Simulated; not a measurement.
Geometry relaxation, with input and output: C (part 1 of 2)

The run: geometry relaxation of C (4 atoms in the cell). Method and program: DFT, PBEsol, plane waves, PAW, no spin polarisation.

The structure derives from an entry of the Crystallography Open Database. Figures and captions count atoms from 1; the log counts them from 0 in places.

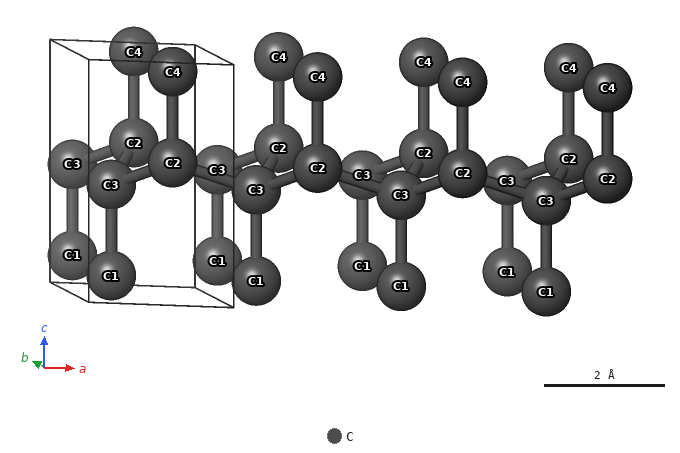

The input geometry (ball-and-stick view of the cell of the calculation, repeated 4 × 2 × 1, seen slightly off an axis; atoms are numbered from 1 in the order of the input). Near neighbours in the crystal (not all of them lie inside the picture): C has 4 C at 1.54 Å.

Key numbers

| quantity | value |
| --- | --- |
| outcome | converged |
| space group (tolerance 0.01 Å) | P6₃/mmc (194) |
| electrons treated | 16 |
| free energy | −986.5768 eV |
| Fermi energy | 15.267 eV |
| gap on the k-point mesh | 3.05 eV |
| pressure | 0.00 GPa |
| final volume | 22.50 Å³ |
| largest force (length of the vector) at the end | under 0.001 eV/Å |
| final cell | a = 2.499 Å, b = 2.499 Å, c = 4.161 Å, α = 90.00°, β = 90.00°, γ = 120.00° |
| hardware | 1 thread of AMD EPYC (Zen 3), 32 GiB of memory available, shared host |
| wall time | 8.8 s |
| peak memory | 0.35 GiB |

Notes

Settings noted for this run: scf.eigensolver.kind set to davidson; scf.mixing.algorithm set to broyden; scf.mixing.beta set to 0.05; scf.mixing.ndim set to 8.

Input file
```yaml
crystal:
  lattice:
    - [2.5220988435, 0.0, 0.0]
    - [-1.2610494217, 2.1842016693, 0.0]
    - [0.0, 0.0, 4.1186]
  atoms:
    - { symbol: C, position: [0.3333333333, 0.6666666667, 0.0625] }
    - { symbol: C, position: [0.6666666667, 0.3333333333, 0.5625] }
    - { symbol: C, position: [0.3333333333, 0.6666666667, 0.4375] }
    - { symbol: C, position: [0.6666666667, 0.3333333333, 0.9375] }
basis:
  ecutwfc: 420
kpoints:
  mp_grid: { grid: [12, 12, 6] }
hamiltonian:
  xc: pbesol
scf:
  occupations: { method: gaussian, width: 0.02 }
  eigensolver: { kind: davidson }
  mixing: { algorithm: broyden, beta: 0.05, ndim: 8 }
output:
  forces: true
  eigenvalues: true
  stress: true
relax:
  adjacent_minimum: "off"
  f_tol: 0.005
  max_steps: 80
  cell: { stress_tol: 0.05 }
```

Launch command:
```bash
dft run input.yaml --threads 1 --pin off --max-ram 2560MiB --backend cpu --events-out ev --progress --plain --runs-dir out
```

What the program printed
```
Engine: dft, x86_64-unknown-linux-gnu
Pseudopotentials: kind: paw
Pseudopotential: C, paw, valence charge 4, recommended cutoff 420 eV (normal), C.paw
Functional definition: PBEsol
  exchange = pbesol_x
  correlation = pbesol_c
Crystal: 4 atoms, lattice volume = 22.688 Å³
Basis set: ecut = 420 eV, 451 PW (Γ), exchange–correlation on 36×36×60 points (8 copies of the dense FFT grid, shifted against one another)
Bands: 12, of which v1, the nominal top of the filled ones, is band 8 counted from 1 (7 counted from 0)
Symmetry: 24 space group operations
Space group: P63/mmc (ITA 194), of the structure as read, at distance tolerance 2.8e-5 Å
k-points: 76 of 864
Non-local potential: C, projectors of the file, l = 0: 2, l = 1: 2, l = 2: 1
PAW form: soft (Blöchl's): semilocal exchange-correlation on the pseudo side does not see the compensation charge
PAW frozen core: C, regenerated for the run's functional, and the local potential with it (the file was generated under x = pbe(κ = 0.804, μ = 0.2195149727645171), c = pbe(β = 0.06672455060314922))
PAW one-centre angular grid: C, 110 points (default); XC on 64 Gauss nodes
Initial density: superposition of atomic densities (neutral atoms: chi_scale 0, normalization atom), corrected by the library's trained network
Initial wavefunctions: pseudopotential atomic-orbital guess
Functional: x = pbesol(κ = 0.804, μ = 0.12345679012345678), c = pbesol(β = 0.046)
SCF iter   1: F=—  HF=-986.555488 eV  |F-HF|=—  |Δ(HF+E_count)|=         —  Δρ=7.91e-3  dr2=1.03e-2  ethr=1.77e-3  ⟨swp⟩=6.7  Hψ=4386  notcnv=0
preconditioner: auto → none  [insulator: Δε(μ)=3.109 eV  Ē_g=16.861 eV  σ=0.020 eV  W_gap=1.00  n_scr=2 (ndim 8)  ℏωp=31.2 eV  f_vac=0.000  D(μ)=0.00/eV (n_scr^D=0)  ε∞_Penn≈4.4]
SCF iter   2: F=—  HF=-986.555001 eV  |F-HF|=—  |Δ(HF+E_count)|=   4.87e-4  Δρ=7.40e-3  dr2=8.99e-3  ethr=6.43e-5  ⟨swp⟩=3.4  Hψ=1974  notcnv=0  defer=41  κ⁻¹=1.0e0(r=1)
iter 3 solved again at ethr=2.68e-7 eV; its pass at ethr=5.62e-5 eV (dr2=4.28e-5 eV) is discarded
SCF iter   3: F=—  HF=-986.551533 eV  |F-HF|=—  |Δ(HF+E_count)|=   3.47e-3  Δρ=8.73e-4  dr2=4.53e-5  ethr=2.68e-7  ⟨swp⟩=3.2  Hψ=4293  notcnv=0  defer=7  κ⁻¹=1.2e-5(r=2)
SCF iter   4: F=—  HF=-986.551534 eV  |F-HF|=—  |Δ(HF+E_count)|=   1.10e-6  Δρ=8.41e-4  dr2=4.19e-5  ethr=2.68e-7  ⟨swp⟩=2.1  Hψ=1554  notcnv=0  defer=4  κ⁻¹=4.1e-6(r=3)
SCF iter   5: F=—  HF=-986.551538 eV  |F-HF|=—  |Δ(HF+E_count)|=   3.77e-6  Δρ=1.03e-4  dr2=8.58e-7  ethr=2.62e-7  ⟨swp⟩=2.0  Hψ=1532  notcnv=0  defer=2  κ⁻¹=7.4e-8(r=4)
SCF iter   6: F=-986.551538 eV  HF=-986.551538 eV  |F-HF|=1.12e-8  |Δ(HF+E_count)|=   8.11e-8  Δρ=2.68e-5  dr2=5.99e-8  ethr=5.37e-9  ⟨swp⟩=3.0  Hψ=1803  notcnv=0  defer=2
the search or the solves at the SCF's close seem to have found levels that the self-consistency loop had missed (the run counts 1). By its estimate they hold under 1e-12 electrons; where the run keeps them, the occupations were computed again with them
SCF 1 converged in 6 iterations: F = -986.551538 eV  dr2 = 5.99e-8
  Residual-converged pass: ⟨swp⟩=3.5  Hψ=2121  notcnv=0  max |occ|·‖R‖ = 6.7e-6 eV (tolerance 6.7e-6 eV)  dr2=6.23e-8  dr2_onsite=1.21e-9  max |Δocc| = 0.0e0
  greatest PAW one-centre occupation: 0.643 electrons in one spin orbital (limit 2), on the C atom at site 3 (counted from 0), in its partial waves of l = 0
relax step   1: F+E_penalty+E_count = -986.55153764 eV  Δ(F+E_penalty+E_count) = +0.000e0 eV  max|allowed force component| = 3.845e-2 eV/Å  Δτ_max = 0.0000 Å  P = -3.360 GPa  Ω = 22.688 Å³  (6 SCF iters, dr2 threshold 1.00e-7 eV, accepted)
Crystal: 4 atoms, lattice volume = 22.570 Å³
Basis set: ecut = 420 eV, 415 PW (Γ), exchange–correlation on 36×36×60 points (8 copies of the dense FFT grid, shifted against one another)
Initial density: handed on by an earlier stage of this run
Initial wavefunctions: those handed on with the density
iter 1 solved again at ethr=6.28e-6 eV; its pass at ethr=1.00e-1 eV (dr2=1.00e-3 eV) is discarded
SCF iter   1: F=—  HF=-986.569089 eV  |F-HF|=—  |Δ(HF+E_count)|=         —  Δρ=4.42e-3  dr2=1.62e-3  ethr=6.28e-6  ⟨swp⟩=7.0  Hψ=5684  notcnv=0
preconditioner: auto → none  [insulator: Δε(μ)=2.809 eV  Ē_g=16.937 eV  σ=0.020 eV  W_gap=1.00  n_scr=2 (ndim 8)  ℏωp=31.3 eV  f_vac=0.000  D(μ)=0.00/eV (n_scr^D=0)  ε∞_Penn≈4.4]
SCF iter   2: F=—  HF=-986.569032 eV  |F-HF|=—  |Δ(HF+E_count)|=   5.69e-5  Δρ=4.17e-3  dr2=1.43e-3  ethr=6.28e-6  ⟨swp⟩=2.0  Hψ=1520  notcnv=0  κ⁻¹=1.0e0(r=1)
iter 3 solved again at ethr=1.44e-7 eV; its pass at ethr=6.28e-6 eV (dr2=2.30e-5 eV) is discarded
SCF iter   3: F=—  HF=-986.568691 eV  |F-HF|=—  |Δ(HF+E_count)|=   3.41e-4  Δρ=6.86e-4  dr2=2.36e-5  ethr=1.44e-7  ⟨swp⟩=2.8  Hψ=3860  notcnv=0  κ⁻¹=1.5e-6(r=2)
SCF iter   4: F=—  HF=-986.568691 eV  |F-HF|=—  |Δ(HF+E_count)|=   3.35e-7  Δρ=6.39e-4  dr2=1.92e-5  ethr=1.44e-7  ⟨swp⟩=2.0  Hψ=1523  notcnv=0  κ⁻¹=1.5e-6(r=3)
SCF iter   5: F=-986.568696 eV  HF=-986.568697 eV  |F-HF|=1.54e-7  |Δ(HF+E_count)|=   5.75e-6  Δρ=4.77e-5  dr2=3.33e-7  ethr=1.20e-7  ⟨swp⟩=2.1  Hψ=1534  notcnv=0
the search or the solves at the SCF's close seem to have found levels that the self-consistency loop had missed (the run counts 2). By its estimate they hold under 1e-12 electrons; where the run keeps them, the occupations were computed again with them
SCF 2 converged in 5 iterations: F = -986.568696 eV  dr2 = 3.33e-7
  Residual-converged pass: ⟨swp⟩=4.0  Hψ=2390  notcnv=0  max |occ|·‖R‖ = 1.3e-5 eV (tolerance 1.3e-5 eV)  dr2=3.87e-7  dr2_onsite=6.49e-9  max |Δocc| = 0.0e0
relax step   2: F+E_penalty+E_count = -986.56869640 eV  Δ(F+E_penalty+E_count) = -1.716e-2 eV  max|allowed force component| = 4.708e-1 eV/Å  Δτ_max = 0.0077 Å  P = -1.591 GPa  Ω = 22.570 Å³  energy of the carried Pulay correction = +7.811e-4 eV  (5 SCF iters, dr2 threshold 4.00e-7 eV, accepted)
Crystal: 4 atoms, lattice volume = 22.566 Å³
Basis set: ecut = 420 eV, 427 PW (Γ), exchange–correlation on 36×36×60 points (8 copies of the dense FFT grid, shifted against one another)
iter 1 solved again at ethr=3.96e-7 eV; its pass at ethr=1.00e-1 eV (dr2=6.34e-5 eV) is discarded
SCF iter   1: F=—  HF=-986.575471 eV  |F-HF|=—  |Δ(HF+E_count)|=         —  Δρ=1.18e-3  dr2=7.49e-5  ethr=3.96e-7  ⟨swp⟩=7.1  Hψ=5805  notcnv=0
preconditioner: auto → none  [insulator: Δε(μ)=2.945 eV  Ē_g=16.937 eV  σ=0.020 eV  W_gap=1.00  n_scr=2 (ndim 8)  ℏωp=31.3 eV  f_vac=0.000  D(μ)=0.00/eV (n_scr^D=0)  ε∞_Penn≈4.4]
SCF iter   2: F=—  HF=-986.575470 eV  |F-HF|=—  |Δ(HF+E_count)|=   5.38e-7  Δρ=1.12e-3  dr2=6.67e-5  ethr=3.96e-7  ⟨swp⟩=2.0  Hψ=1520  notcnv=0  κ⁻¹=1.0e0(r=1)
iter 3 solved again at ethr=5.76e-9 eV; its pass at ethr=3.96e-7 eV (dr2=9.21e-7 eV) is discarded
SCF iter   3: F=—  HF=-986.575470 eV  |F-HF|=—  |Δ(HF+E_count)|=   1.22e-7  Δρ=1.35e-4  dr2=9.21e-7  ethr=5.76e-9  ⟨swp⟩=3.0  Hψ=3360  notcnv=0  κ⁻¹=1.5e-6(r=2)
SCF iter   4: F=—  HF=-986.575471 eV  |F-HF|=—  |Δ(HF+E_count)|=   3.23e-7  Δρ=7.66e-5  dr2=5.18e-7  ethr=5.76e-9  ⟨swp⟩=2.0  Hψ=1520  notcnv=0  κ⁻¹=8.7e-7(r=3)
SCF iter   5: F=-986.575471 eV  HF=-986.575471 eV  |F-HF|=2.68e-9  |Δ(HF+E_count)|=   3.48e-8  Δρ=9.50e-6  dr2=1.17e-8  ethr=3.24e-9  ⟨swp⟩=2.7  Hψ=1603  notcnv=0
the search or the solves at the SCF's close seem to have found levels that the self-consistency loop had missed (the run counts 1). By its estimate they hold under 1e-12 electrons; where the run keeps them, the occupations were computed again with them
SCF 3 converged in 5 iterations: F = -986.575471 eV  dr2 = 1.17e-8
  Residual-converged pass: ⟨swp⟩=3.0  Hψ=1949  notcnv=0  max |occ|·‖R‖ = 1.3e-5 eV (tolerance 1.3e-5 eV)  dr2=1.30e-8  dr2_onsite=1.78e-10  max |Δocc| = 0.0e0
relax step   3: F+E_penalty+E_count = -986.57547062 eV  Δ(F+E_penalty+E_count) = -6.774e-3 eV  max|allowed force component| = 2.184e-1 eV/Å  Δτ_max = 0.0036 Å  P = -1.335 GPa  Ω = 22.566 Å³  energy of the carried Pulay correction = +8.055e-4 eV  (5 SCF iters, dr2 threshold 4.00e-7 eV, accepted)
Crystal: 4 atoms, lattice volume = 22.507 Å³
iter 1 solved again at ethr=1.59e-6 eV; its pass at ethr=1.00e-1 eV (dr2=2.54e-4 eV) is discarded
SCF iter   1: F=—  HF=-986.577720 eV  |F-HF|=—  |Δ(HF+E_count)|=         —  Δρ=1.61e-3  dr2=3.33e-4  ethr=1.59e-6  ⟨swp⟩=5.6  Hψ=5005  notcnv=0
preconditioner: auto → none  [insulator: Δε(μ)=3.069 eV  Ē_g=16.967 eV  σ=0.020 eV  W_gap=1.00  n_scr=2 (ndim 8)  ℏωp=31.3 eV  f_vac=0.000  D(μ)=0.00/eV (n_scr^D=0)  ε∞_Penn≈4.4]
SCF iter   2: F=—  HF=-986.577702 eV  |F-HF|=—  |Δ(HF+E_count)|=   1.73e-5  Δρ=1.51e-3  dr2=2.91e-4  ethr=1.59e-6  ⟨swp⟩=2.0  Hψ=1520  notcnv=0  κ⁻¹=1.0e0(r=1)
iter 3 solved again at ethr=1.67e-8 eV; its pass at ethr=1.59e-6 eV (dr2=2.68e-6 eV) is discarded
SCF iter   3: F=—  HF=-986.577589 eV  |F-HF|=—  |Δ(HF+E_count)|=   1.13e-4  Δρ=1.93e-4  dr2=2.80e-6  ethr=1.67e-8  ⟨swp⟩=3.0  Hψ=3652  notcnv=0  κ⁻¹=1.8e-6(r=2)
SCF iter   4: F=—  HF=-986.577589 eV  |F-HF|=—  |Δ(HF+E_count)|=   2.26e-8  Δρ=1.88e-4  dr2=2.60e-6  ethr=1.67e-8  ⟨swp⟩=2.0  Hψ=1520  notcnv=0  κ⁻¹=1.8e-6(r=3)
SCF iter   5: F=-986.577590 eV  HF=-986.577590 eV  |F-HF|=4.65e-9  |Δ(HF+E_count)|=   4.12e-7  Δρ=9.96e-6  dr2=1.13e-8  ethr=1.62e-8  ⟨swp⟩=2.0  Hψ=1520  notcnv=0
SCF 4 converged in 5 iterations: F = -986.577590 eV  dr2 = 1.13e-8
  Residual-converged pass: ⟨swp⟩=3.0  Hψ=2124  notcnv=0  max |occ|·‖R‖ = 1.3e-5 eV (tolerance 1.3e-5 eV)  dr2=1.41e-8  dr2_onsite=4.36e-10  max |Δocc| = 0.0e0
  greatest PAW one-centre occupation: 0.644 electrons in one spin orbital (limit 2), on the C atom at site 3 (counted from 0), in its partial waves of l = 0
relax step   4: F+E_penalty+E_count = -986.57758978 eV  Δ(F+E_penalty+E_count) = -2.119e-3 eV  max|allowed force component| = 7.291e-3 eV/Å  Δτ_max = 0.0028 Å  P = -0.074 GPa  Ω = 22.507 Å³  energy of the carried Pulay correction = +1.197e-3 eV  (5 SCF iters, dr2 threshold 4.00e-7 eV, accepted)
Crystal: 4 atoms, lattice volume = 22.504 Å³
iter 1 solved again at ethr=1.11e-8 eV; its pass at ethr=1.00e-1 eV (dr2=1.77e-6 eV) is discarded
SCF iter   1: F=—  HF=-986.577613 eV  |F-HF|=—  |Δ(HF+E_count)|=         —  Δρ=6.38e-5  dr2=5.99e-7  ethr=1.11e-8  ⟨swp⟩=6.1  Hψ=4665  notcnv=0
preconditioner: auto → none  [insulator: Δε(μ)=3.059 eV  Ē_g=16.968 eV  σ=0.020 eV  W_gap=1.00  n_scr=2 (ndim 8)  ℏωp=31.3 eV  f_vac=0.000  D(μ)=0.00/eV (n_scr^D=0)  ε∞_Penn≈4.4]
SCF iter   2: F=—  HF=-986.577613 eV  |F-HF|=—  |Δ(HF+E_count)|=   2.99e-8  Δρ=5.99e-5  dr2=5.26e-7  ethr=3.74e-9  ⟨swp⟩=2.0  Hψ=1520  notcnv=0  κ⁻¹=1.0e0(r=1)
iter 3 solved again at ethr=2.40e-11 eV; its pass at ethr=3.29e-9 eV (dr2=3.84e-9 eV) is discarded
SCF iter   3: F=-986.577613 eV  HF=-986.577613 eV  |F-HF|=8.47e-11  |Δ(HF+E_count)|=   1.98e-7  Δρ=6.60e-6  dr2=4.17e-9  ethr=2.40e-11  ⟨swp⟩=3.4  Hψ=3694  notcnv=0
SCF 5 converged in 3 iterations: F = -986.577613 eV  dr2 = 4.17e-9
  Residual-converged pass: ⟨swp⟩=2.7  Hψ=1617  notcnv=0  max |occ|·‖R‖ = 2.9e-6 eV (tolerance 2.9e-6 eV)  dr2=4.19e-9  dr2_onsite=1.93e-10  max |Δocc| = 0.0e0
relax step   5: F+E_penalty+E_count = -986.57761312 eV  Δ(F+E_penalty+E_count) = -2.334e-5 eV  max|allowed force component| = 2.110e-4 eV/Å  Δτ_max = 0.0001 Å  P = -0.006 GPa  Ω = 22.504 Å³  energy of the carried Pulay correction = +1.218e-3 eV  (3 SCF iters, dr2 threshold 1.86e-8 eV, accepted)
Initial wavefunctions: pseudopotential atomic-orbital guess (no wavefunctions were taken with the density)
iter 1 solved again at ethr=6.79e-8 eV; its pass at ethr=1.00e-1 eV (dr2=1.09e-5 eV) is discarded
SCF iter   1: F=—  HF=-986.576770 eV  |F-HF|=—  |Δ(HF+E_count)|=         —  Δρ=1.41e-4  dr2=5.37e-7  ethr=6.79e-8  ⟨swp⟩=10.8  Hψ=8257  notcnv=0
preconditioner: auto → none  [insulator: Δε(μ)=3.054 eV  Ē_g=16.968 eV  σ=0.020 eV  W_gap=1.00  n_scr=2 (ndim 8)  ℏωp=31.3 eV  f_vac=0.000  D(μ)=0.00/eV (n_scr^D=0)  ε∞_Penn≈4.4]
SCF iter   2: F=—  HF=-986.576770 eV  |F-HF|=—  |Δ(HF+E_count)|=   9.51e-8  Δρ=1.34e-4  dr2=4.85e-7  ethr=3.36e-9  ⟨swp⟩=2.0  Hψ=1522  notcnv=0  κ⁻¹=1.0e0(r=1)
iter 3 solved again at ethr=3.16e-11 eV; its pass at ethr=3.03e-9 eV (dr2=5.06e-9 eV) is discarded
SCF iter   3: F=—  HF=-986.576771 eV  |F-HF|=—  |Δ(HF+E_count)|=   8.60e-7  Δρ=6.76e-6  dr2=5.10e-9  ethr=3.16e-11  ⟨swp⟩=2.9  Hψ=3179  notcnv=0  κ⁻¹=8.0e-5(r=2)
SCF iter   4: F=—  HF=-986.576771 eV  |F-HF|=—  |Δ(HF+E_count)|=  7.10e-10  Δρ=6.86e-6  dr2=4.64e-9  ethr=3.16e-11  ⟨swp⟩=2.0  Hψ=1520  notcnv=0  κ⁻¹=8.9e-6(r=3)
SCF iter   5: F=—  HF=-986.576771 eV  |F-HF|=—  |Δ(HF+E_count)|=  2.62e-10  Δρ=1.11e-6  dr2=2.03e-10  ethr=2.90e-11  ⟨swp⟩=3.0  Hψ=2042  notcnv=0  κ⁻¹=1.3e-7(r=4)
SCF iter   6: F=-986.576771 eV  HF=-986.576771 eV  |F-HF|=6.71e-12  |Δ(HF+E_count)|=  9.50e-11  Δρ=6.00e-7  dr2=3.23e-11  ethr=1.27e-12  ⟨swp⟩=2.3  Hψ=1549  notcnv=0
SCF 6 converged in 6 iterations: F = -986.576771 eV  dr2 = 3.23e-11
  Residual-converged pass: ⟨swp⟩=3.0  Hψ=2110  notcnv=0  max |occ|·‖R‖ = 1.3e-7 eV (tolerance 1.3e-7 eV)  dr2=3.24e-11  dr2_onsite=3.30e-13  max |Δocc| = 0.0e0
```
